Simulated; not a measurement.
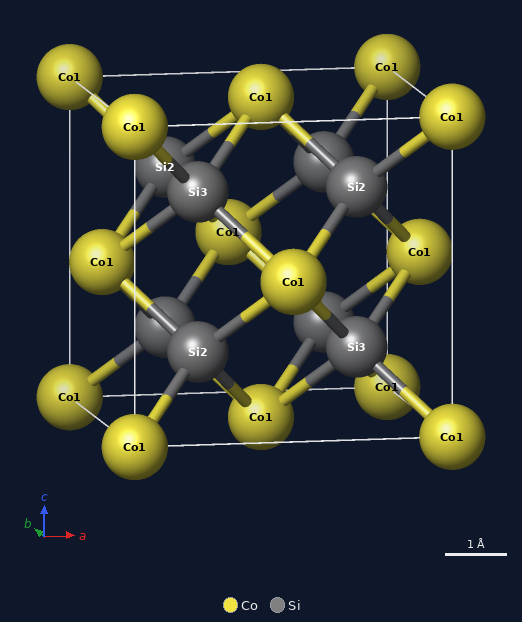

The input geometry (ball-and-stick view of the cell 4 times as large as that of the calculation, set on its symmetry axes, seen slightly off an axis; atoms are numbered from 1 in the order of the input). Near neighbours in the crystal (not all of them lie inside the picture): Co has 8 Si at 2.32 Å; Si has 4 Co at 2.32 Å.

**Geometry relaxation of CoSi$_{2}$**

The run: geometry relaxation of CoSi$_{2}$ (Fm-3m, 3 atoms in the cell). Method and program: DFT PBE, scalar-relativistic, plane waves, PAW, no spin polarisation.

The structure derives from an entry of the Crystallography Open Database. Figures and captions count atoms from 1; the log counts them from 0 in places.

Input file:
```yaml
crystal:
  lattice:
    - [0.0, 2.678, 2.678]
    - [2.678, 0.0, 2.678]
    - [2.678, 2.678, 0.0]
  atoms:
    - { symbol: Co, position: [0.0, 0.0, 0.0] }
    - { symbol: Si, position: [0.25, 0.25, 0.25] }
    - { symbol: Si, position: [0.75, 0.75, 0.75] }
basis:
  ecutwfc: 420
kpoints:
  mp_grid: { grid: [14, 14, 14] }
hamiltonian:
  xc: pbe
scf:
  occupations: { method: gaussian, width: 0.1 }
output:
  forces: true
  stress: true
  eigenvalues: true
relax:
  adjacent_minimum: "off"
  f_tol: 0.005
  max_steps: 80
  cell: { stress_tol: 0.05 }
```

Command:
```bash
dft run input.yaml --threads 1 --pin off --max-ram 2560MiB --backend cpu --events-out ev --progress --plain --runs-dir out
```

Log:
```
Engine: dft, aarch64-unknown-linux-gnu
Pseudopotentials: kind: paw
Pseudopotential: Co, paw, valence charge 17, recommended cutoff 420 eV (normal), Co.paw
Pseudopotential: Si, paw, valence charge 4, recommended cutoff 420 eV (normal), Si.paw
Functional definition: PBE
  parameter kappa = 0.804
  parameter beta = 0.06672455060314922
  exchange = pbe_x(kappa = kappa, mu = beta*pi^2/3)
  correlation = pbe_c(beta = beta)
Crystal: 3 atoms, lattice volume = 38.412 Å³
Basis set: ecut = 420 eV, 749 PW (Γ), exchange–correlation on 54×54×54 points (8 copies of the dense FFT grid, shifted against one another)
Bands: 17, of which v1, the nominal top of the filled ones, is band 13 counted from 1 (12 counted from 0)
Symmetry: 48 space group operations
Space group: Fm-3m (ITA 225), of the structure as read, at distance tolerance 3.4e-5 Å
k-points: 104 of 2744
Non-local potential: Co, projectors of the file, l = 0: 3, l = 1: 2, l = 2: 3, l = 3: 1
Non-local potential: Si, projectors of the file, l = 0: 2, l = 1: 2, l = 2: 2
PAW form: soft (Blöchl's): semilocal exchange-correlation on the pseudo side does not see the compensation charge
PAW one-centre angular grid: Co, 590 points (default); XC on 64 Gauss nodes
PAW one-centre angular grid: Si, 110 points (default); XC on 64 Gauss nodes
Initial density: superposition of atomic densities (neutral atoms: chi_scale 0, normalization atom), corrected by the library's trained network
Initial wavefunctions: pseudopotential atomic-orbital guess
Functional: x = pbe(κ = 0.804, μ = 0.2195149727645171), c = pbe(β = 0.06672455060314922)
SCF iter   1: F=—  HF=-6399.178896 eV  |F-HF|=—  |Δ(HF+E_count)|=         —  Δρ=6.40e-3  dr2=1.56e-2  ethr=1.77e-3  ⟨swp⟩=5.1  Hψ=9109  notcnv=0
preconditioner: auto → Kerker (q_TF=auto, 2.540 Å⁻¹)  [metal: Δε(μ)=0.006 eV  Ē_g=8.154 eV  σ=0.100 eV  W_gap=0.04  n_scr=14 (ndim 8)  ℏωp=24.7 eV  f_vac=0.002  D(μ)=1.03/eV (n_scr^D=8)]
SCF iter   2: F=—  HF=-6399.178121 eV  |F-HF|=—  |Δ(HF+E_count)|=   7.75e-4  Δρ=3.29e-3  dr2=5.10e-3  ethr=6.25e-5  ⟨swp⟩=1.0  Hψ=2601  notcnv=0
SCF iter   3: F=—  HF=-6399.177933 eV  |F-HF|=—  |Δ(HF+E_count)|=   1.88e-4  Δρ=9.02e-4  dr2=2.22e-4  ethr=2.04e-5  ⟨swp⟩=1.8  Hψ=2264  notcnv=0
SCF iter   4: F=—  HF=-6399.177998 eV  |F-HF|=—  |Δ(HF+E_count)|=   6.42e-5  Δρ=4.67e-4  dr2=6.61e-5  ethr=8.87e-7  ⟨swp⟩=2.3  Hψ=2820  notcnv=0
SCF iter   5: F=—  HF=-6399.177993 eV  |F-HF|=—  |Δ(HF+E_count)|=   4.54e-6  Δρ=1.12e-4  dr2=5.85e-6  ethr=2.64e-7  ⟨swp⟩=2.0  Hψ=2177  notcnv=0
SCF iter   6: F=—  HF=-6399.177997 eV  |F-HF|=—  |Δ(HF+E_count)|=   3.90e-6  Δρ=1.28e-4  dr2=4.13e-6  ethr=2.34e-8  ⟨swp⟩=2.5  Hψ=2582  notcnv=0
SCF iter   7: F=—  HF=-6399.177997 eV  |F-HF|=—  |Δ(HF+E_count)|=   1.45e-7  Δρ=2.53e-5  dr2=1.92e-7  ethr=1.65e-8  ⟨swp⟩=2.3  Hψ=2355  notcnv=0
SCF iter   8: F=-6399.177997 eV  HF=-6399.177997 eV  |F-HF|=1.72e-8  |Δ(HF+E_count)|=   1.15e-8  Δρ=9.37e-6  dr2=2.12e-8  ethr=4.00e-10  ⟨swp⟩=4.9  Hψ=6026  notcnv=0
SCF 1 converged in 8 iterations: F = -6399.177997 eV  dr2 = 2.12e-8
  greatest PAW one-centre occupation: 1.000 electrons in one spin orbital (limit 2), on the Co atom at site 0 (counted from 0), in its partial waves of l = 0
relax step   1: F+E_penalty+E_count = -6399.17799690 eV  Δ(F+E_penalty+E_count) = +0.000e0 eV  max|allowed force component| = 3.701e-17 eV/Å  Δτ_max = 0.0000 Å  P = +0.390 GPa  Ω = 38.412 Å³  (8 SCF iters, dr2 threshold 1.00e-7 eV, accepted)
Crystal: 3 atoms, lattice volume = 38.460 Å³
Initial density: handed on by an earlier stage of this run
Initial wavefunctions: those handed on with the density
iter 1 solved again at ethr=1.40e-8 eV; its pass at ethr=3.10e-3 eV (dr2=3.51e-6 eV) is discarded
SCF iter   1: F=—  HF=-6399.178068 eV  |F-HF|=—  |Δ(HF+E_count)|=         —  Δρ=1.03e-4  dr2=3.69e-6  ethr=1.40e-8  ⟨swp⟩=2.0  Hψ=9893  notcnv=0
preconditioner: auto → Kerker (q_TF=auto, 2.539 Å⁻¹)  [metal: Δε(μ)=0.013 eV  Ē_g=8.164 eV  σ=0.100 eV  W_gap=0.07  n_scr=14 (ndim 8)  ℏωp=24.7 eV  f_vac=0.000  D(μ)=1.03/eV (n_scr^D=8)]
SCF iter   2: F=—  HF=-6399.178059 eV  |F-HF|=—  |Δ(HF+E_count)|=   8.45e-6  Δρ=5.91e-5  dr2=1.93e-6  ethr=1.40e-8  ⟨swp⟩=1.0  Hψ=1768  notcnv=0
SCF iter   3: F=—  HF=-6399.178059 eV  |F-HF|=—  |Δ(HF+E_count)|=   3.19e-7  Δρ=2.94e-5  dr2=6.05e-7  ethr=7.73e-9  ⟨swp⟩=1.0  Hψ=1768  notcnv=0
iter 4 did not close the SCF: its close was put off for the readings that it lacked (scf_convergence_deferred on its scf_iter line)
SCF iter   4: F=-6399.178059 eV  HF=-6399.178059 eV  |F-HF|=6.14e-9  |Δ(HF+E_count)|=   4.70e-8  Δρ=6.16e-6  dr2=1.99e-8  ethr=2.42e-9  ⟨swp⟩=2.1  Hψ=2645  notcnv=0
iter 5 did not close the SCF: its close was put off for the readings that it lacked (scf_convergence_deferred on its scf_iter line)
SCF iter   5: F=-6399.178059 eV  HF=-6399.178059 eV  |F-HF|=6.72e-9  |Δ(HF+E_count)|=   1.42e-8  Δρ=7.05e-6  dr2=1.60e-8  ethr=7.95e-11  ⟨swp⟩=2.1  Hψ=2893  notcnv=0
SCF iter   6: F=-6399.178059 eV  HF=-6399.178059 eV  |F-HF|=2.82e-10  |Δ(HF+E_count)|=   2.36e-9  Δρ=2.08e-6  dr2=1.30e-9  ethr=6.41e-11  ⟨swp⟩=1.9  Hψ=4992  notcnv=0
SCF 2 converged in 6 iterations: F = -6399.178059 eV  dr2 = 1.30e-9
relax step   2: F+E_penalty+E_count = -6399.17805887 eV  Δ(F+E_penalty+E_count) = -6.197e-5 eV  max|allowed force component| = 1.280e-16 eV/Å  Δτ_max = 0.0000 Å  P = +0.163 GPa  Ω = 38.460 Å³  energy of the carried Pulay correction = -2.109e-5 eV  (6 SCF iters, dr2 threshold 3.00e-7 eV, accepted)
Crystal: 3 atoms, lattice volume = 38.494 Å³
iter 1 solved again at ethr=7.41e-9 eV; its pass at ethr=3.10e-3 eV (dr2=1.85e-6 eV) is discarded
SCF iter   1: F=—  HF=-6399.178070 eV  |F-HF|=—  |Δ(HF+E_count)|=         —  Δρ=7.19e-5  dr2=1.90e-6  ethr=7.41e-9  ⟨swp⟩=2.0  Hψ=9894  notcnv=0
preconditioner: auto → Kerker (q_TF=auto, 2.539 Å⁻¹)  [metal: Δε(μ)=0.013 eV  Ē_g=8.157 eV  σ=0.100 eV  W_gap=0.07  n_scr=14 (ndim 8)  ℏωp=24.7 eV  f_vac=0.000  D(μ)=1.03/eV (n_scr^D=8)]
SCF iter   2: F=—  HF=-6399.178062 eV  |F-HF|=—  |Δ(HF+E_count)|=   7.95e-6  Δρ=4.32e-5  dr2=1.05e-6  ethr=7.41e-9  ⟨swp⟩=1.0  Hψ=1768  notcnv=0
SCF iter   3: F=—  HF=-6399.178061 eV  |F-HF|=—  |Δ(HF+E_count)|=   1.66e-7  Δρ=2.12e-5  dr2=3.18e-7  ethr=4.21e-9  ⟨swp⟩=1.0  Hψ=1768  notcnv=0
iter 4 did not close the SCF: its close was put off for the readings that it lacked (scf_convergence_deferred on its scf_iter line)
SCF iter   4: F=-6399.178061 eV  HF=-6399.178061 eV  |F-HF|=4.84e-9  |Δ(HF+E_count)|=   2.17e-8  Δρ=4.35e-6  dr2=9.67e-9  ethr=1.27e-9  ⟨swp⟩=2.2  Hψ=2652  notcnv=0
iter 5 did not close the SCF: its close was put off for the readings that it lacked (scf_convergence_deferred on its scf_iter line)
SCF iter   5: F=-6399.178061 eV  HF=-6399.178061 eV  |F-HF|=4.58e-9  |Δ(HF+E_count)|=   7.98e-9  Δρ=5.33e-6  dr2=9.02e-9  ethr=3.87e-11  ⟨swp⟩=2.0  Hψ=3043  notcnv=0
SCF iter   6: F=-6399.178061 eV  HF=-6399.178061 eV  |F-HF|=4.37e-11  |Δ(HF+E_count)|=   1.16e-9  Δρ=7.12e-7  dr2=2.51e-10  ethr=3.61e-11  ⟨swp⟩=2.0  Hψ=5452  notcnv=0
SCF 3 converged in 6 iterations: F = -6399.178061 eV  dr2 = 2.51e-10
relax step   3: F+E_penalty+E_count = -6399.17806141 eV  Δ(F+E_penalty+E_count) = -2.541e-6 eV  max|allowed force component| = 1.203e-16 eV/Å  Δτ_max = 0.0000 Å  P = +0.001 GPa  Ω = 38.494 Å³  energy of the carried Pulay correction = -3.625e-5 eV  (6 SCF iters, dr2 threshold 6.66e-8 eV, accepted)
Initial wavefunctions: pseudopotential atomic-orbital guess (no wavefunctions were taken with the density)
iter 1 solved again at ethr=8.04e-7 eV; its pass at ethr=3.10e-3 eV (dr2=2.01e-4 eV) is discarded
SCF iter   1: F=—  HF=-6399.178111 eV  |F-HF|=—  |Δ(HF+E_count)|=         —  Δρ=6.86e-6  dr2=2.55e-9  ethr=8.04e-7  ⟨swp⟩=3.0  Hψ=13484  notcnv=0
eigensolver tolerance schedule: the retry pair's looser diagonalisation over-reported the residual by 78799.21 of it (diagonalisation noise at an unbounded share of the residual, at the tolerance the schedule requests for it); recorded, not acted on — ethr = c·dr2/N_el stays at c = 1.0e-1
SCF iter   2: F=—  HF=-6399.178098 eV  |F-HF|=—  |Δ(HF+E_count)|=   1.35e-5  Δρ=5.86e-6  dr2=4.50e-9  ethr=1.02e-11  ⟨swp⟩=3.2  Hψ=3888  notcnv=0
SCF iter   3: F=—  HF=-6399.178098 eV  |F-HF|=—  |Δ(HF+E_count)|=  5.89e-10  Δρ=3.92e-7  dr2=5.70e-11  ethr=1.02e-11  ⟨swp⟩=2.0  Hψ=1872  notcnv=0
iter 4 did not close the SCF: its close was put off for the readings that it lacked (scf_convergence_deferred on its scf_iter line)
SCF iter   4: F=-6399.178098 eV  HF=-6399.178098 eV  |F-HF|=2.27e-11  |Δ(HF+E_count)|=  2.73e-11  Δρ=3.05e-7  dr2=2.79e-11  ethr=1.00e-12  ⟨swp⟩=2.0  Hψ=2339  notcnv=0
iter 5 did not close the SCF: its close was put off for the readings that it lacked (scf_convergence_deferred on its scf_iter line)
SCF iter   5: F=-6399.178098 eV  HF=-6399.178098 eV  |F-HF|=0.00e0  |Δ(HF+E_count)|=  2.36e-11  Δρ=1.67e-7  dr2=9.31e-12  ethr=1.00e-12  ⟨swp⟩=1.0  Hψ=1768  notcnv=0
SCF iter   6: F=-6399.178098 eV  HF=-6399.178098 eV  |F-HF|=9.09e-13  |Δ(HF+E_count)|=  4.55e-12  Δρ=3.40e-8  dr2=7.36e-13  ethr=1.00e-12  ⟨swp⟩=4.0  Hψ=7236  notcnv=0
SCF 4 converged in 6 iterations: F = -6399.178098 eV  dr2 = 7.36e-13
relax step   4: F+E_penalty+E_count = -6399.17809755 eV  Δ(F+E_penalty+E_count) = -3.615e-5 eV  max|allowed force component| = 1.511e-16 eV/Å  Δτ_max = 0.0000 Å  P = +0.002 GPa  Ω = 38.494 Å³  stress off target by 2.44e-3 GPa  SCF on the basis re-selected at this cell (its energy is not comparable with the rows above)  (6 SCF iters)
```

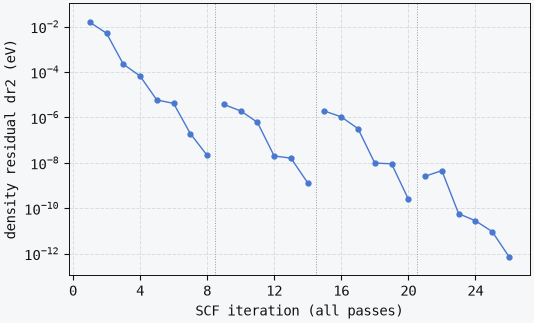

Convergence of the self-consistent field: density residual dr2 against the SCF iteration. The dotted lines part the SCF passes of the relaxation: geometry steps, rejected trials and re-solves on a re-selected basis. The passes take 8, 6, 6 and 6 iterations.

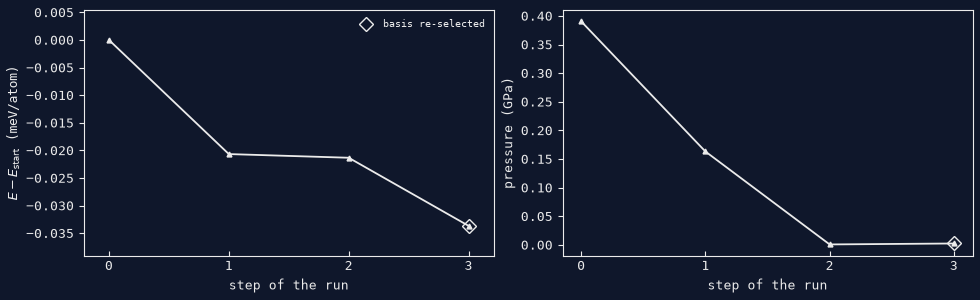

Progress of the relaxation, step by step (the first geometry is step 0 here and step 1 in the log). No atom moves by more than 0.005 Å relative to the cell. The energy falls by next to nothing (0.0 meV per atom) in 2 geometry steps. All forces vanish by symmetry, so only the cell relaxes. The pressure goes from 0.39 to 0.00 GPa. A last SCF at the same geometry on a re-selected plane-wave basis shifts the energy by next to nothing (0.0 meV per atom).

```
basis re-selected at this cell: Δ(F+E_penalty+E_count) = -3.615e-5 eV, ΔP = +0.002 GPa vs the last step (what re-selecting the basis moved, of the pressure what is left beyond the Pulay correction that the steps carried, after the strain that the cell walked since its last selection, with what the two solves' SCF thresholds leave and, on support functions, any second-order correction that the steps lacked; it is no measure of the basis error at this ecutwfc). This SCF's stress stands 2.44e-3 GPa from its target on what of the cell is left free (relax.cell.stress_tol is 5.00e-2 GPa) and its largest allowed force component is 1.51e-16 eV/Å (relax.f_tol is 5.00e-3 eV/Å): within both
SCF converged after 6 iterations
Free energy (F): -6399.178098 eV
Harris-Foulkes:  -6399.178098 eV  (|F-HF|=9.09e-13)
Internal energy: -6399.172939 eV  (E = F + TS)
E sigma→0 (E₀):  -6399.175518 eV
Entropy (-TS):   -0.005158 eV (-1.719 meV/atom)
Fermi energy:    12.862708 eV
--- Per-component energies (eV) ---
  E_band       = -284.881140
  E_kinetic    = 547.351673
  E_local      = -4098.565395  (includes V_loc(G=0)·N_el)
  E_nonlocal   = 501.204180
  E_hartree    = 1783.106331
  E_xc         = -274.035857
  E_vxc        = -305.170822  (∫ρ·V_xc dr)
  E_paw        = -2541.410314  (= ΣΔE_a)
  E_vpaw       = -495.913638  (= ΣTr[D̂ρ^β])
  E_aug_tail   = 0.000158  (compensation charges beyond the density's cutoff)
  E_ewald      = -2316.823716
  E_smearing   = -0.005158  (= −TS)
  E_closure    = -0.000000  (closes the sum)
  Σ components = -6399.178098   (vs F -6399.178098, Δ=0.00e0)
--- Forces (eV/Å), atoms counted from 1 ---
  atom   1  Co    -0.00000000     0.00000000     0.00000000
  atom   2  Si     0.00000000     0.00000000     0.00000000
  atom   3  Si    -0.00000000    -0.00000000    -0.00000000
  max |Σ_I F_I| component: 7.40e-17 eV/Å
--- Stress (GPa, compression-positive) ---
        0.002439      -0.000000       0.000000
       -0.000000       0.002439      -0.000000
       -0.000000      -0.000000       0.002439
  P = ⅓ Tr σ = 0.0024 GPa (0.024 kbar)
--- Band table (eV; the first three rows and the last of 104) ---
  k-point 0: bands = ["-81.9000", "-45.2148", "-45.2148", "-45.2148", "-0.2734", "8.7743", "8.7743", "8.7743", "10.9521", "10.9521", "13.5847", "16.2731", "16.2731", "16.2731", "16.2763", "16.2763", "16.2763"]
  k-point 1: bands = ["-81.9000", "-45.2149", "-45.2148", "-45.2148", "-0.1959", "8.5783", "8.8022", "8.8022", "10.9281", "10.9281", "13.6656", "15.0247", "15.6301", "15.6301", "16.9414", "16.9414", "17.5841"]
  k-point 2: bands = ["-81.9000", "-45.2153", "-45.2149", "-45.2149", "0.0356", "8.0449", "8.8807", "8.8807", "10.8704", "10.8704", "13.3233", "14.5334", "15.0026", "15.0026", "17.2628", "17.2628", "18.0023"]
  k-point 103: bands = ["-81.8999", "-45.2166", "-45.2163", "-45.2157", "4.4952", "5.0042", "6.5159", "7.1831", "10.3975", "10.6790", "10.9076", "11.4043", "12.1496", "15.9106", "17.1281", "18.1549", "20.0514"]
--- Relaxed structure (3 steps of the walk, 3 accepted, 1 SCFs on fresh bases) ---
  F+E_penalty+E_count = -6399.17809755 eV   max|allowed force component| = 1.511e-16 eV/Å   (the final SCF, on the basis selected at the relaxed cell)
  cell:  # Å, volume = 38.4943 Å³
    - [-1.3056890834294952e-34, 2.679921926988737, 2.679921926988737]
    - [2.679921926988737, 5.09537203289559e-35, 2.679921926988737]
    - [2.679921926988737, 2.679921926988737, 1.5923037602798716e-35]
  atoms:
    - { symbol: Co, position: [-4.351211683800564e-35, 7.073060025460601e-35, 1.7916753992119968e-35] }
    - { symbol: Si, position: [0.25, 0.25, 0.25] }
    - { symbol: Si, position: [0.7499999999999999, 0.7499999999999999, 0.7499999999999999] }
```

Trajectory as extended XYZ (Å, eV, eV/Å), 4 frames, from step=1 to step=4:
```
3
Lattice="0.0000 2.6780 2.6780 2.6780 0.0000 2.6780 2.6780 2.6780 0.0000" Properties=species:S:1:pos:R:3:forces:R:3 step=1 energy=-6399.17800 pressure_GPa=0.39
Co    0.0000    0.0000    0.0000    0.0000   0.0000   0.0000
Si    1.3390    1.3390    1.3390    0.0000   0.0000   0.0000
Si    4.0170    4.0170    4.0170    0.0000   0.0000   0.0000
3
Lattice="0.0000 2.6791 2.6791 2.6791 0.0000 2.6791 2.6791 2.6791 0.0000" Properties=species:S:1:pos:R:3:forces:R:3 step=2 energy=-6399.17806 pressure_GPa=0.16
Co    0.0000    0.0000    0.0000    0.0000   0.0000   0.0000
Si    1.3396    1.3396    1.3396    0.0000   0.0000   0.0000
Si    4.0187    4.0187    4.0187    0.0000   0.0000   0.0000
3
Lattice="0.0000 2.6799 2.6799 2.6799 0.0000 2.6799 2.6799 2.6799 0.0000" Properties=species:S:1:pos:R:3:forces:R:3 step=3 energy=-6399.17806 pressure_GPa=0.00
Co    0.0000    0.0000    0.0000    0.0000   0.0000   0.0000
Si    1.3400    1.3400    1.3400    0.0000   0.0000   0.0000
Si    4.0199    4.0199    4.0199    0.0000   0.0000   0.0000
3
Lattice="0.0000 2.6799 2.6799 2.6799 0.0000 2.6799 2.6799 2.6799 0.0000" Properties=species:S:1:pos:R:3:forces:R:3 step=4 energy=-6399.17810 pressure_GPa=0.00
Co    0.0000    0.0000    0.0000    0.0000   0.0000   0.0000
Si    1.3400    1.3400    1.3400    0.0000   0.0000   0.0000
Si    4.0199    4.0199    4.0199    0.0000   0.0000   0.0000
```

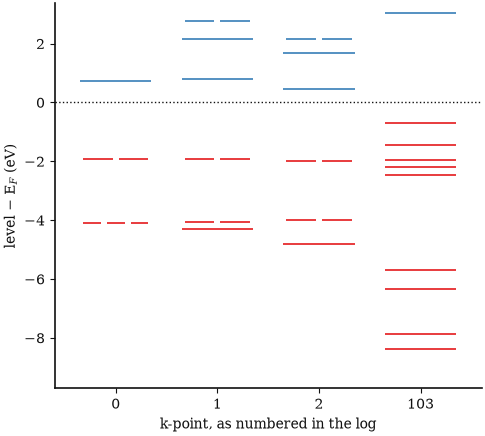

Kohn–Sham levels near the Fermi level (dotted) at the few k-points that the log prints; levels within 0.02 eV of each other stand side by side. The system is metallic on the full mesh.

Summary:

| quantity | value |
| --- | --- |
| outcome | converged |
| space group (tolerance 0.01 Å) | Fm-3m (225) |
| electrons treated | 25 |
| free energy | −6399.1781 eV |
| Fermi energy | 12.863 eV |
| gap on the k-point mesh | none (metallic) |
| pressure | 0.00 GPa |
| final volume | 38.49 Å³ |
| largest force (length of the vector) at the end | under 0.001 eV/Å |
| final cell | a = 3.790 Å, b = 3.790 Å, c = 3.790 Å, α = 60.00°, β = 60.00°, γ = 60.00° |
| hardware | 1 thread of Arm Neoverse V2, 24 GiB of memory available, shared host |
| wall time | 14 s |
| peak memory | 0.36 GiB |

Remarks:

The run has no spin polarisation, so a magnetic state may lie lower.
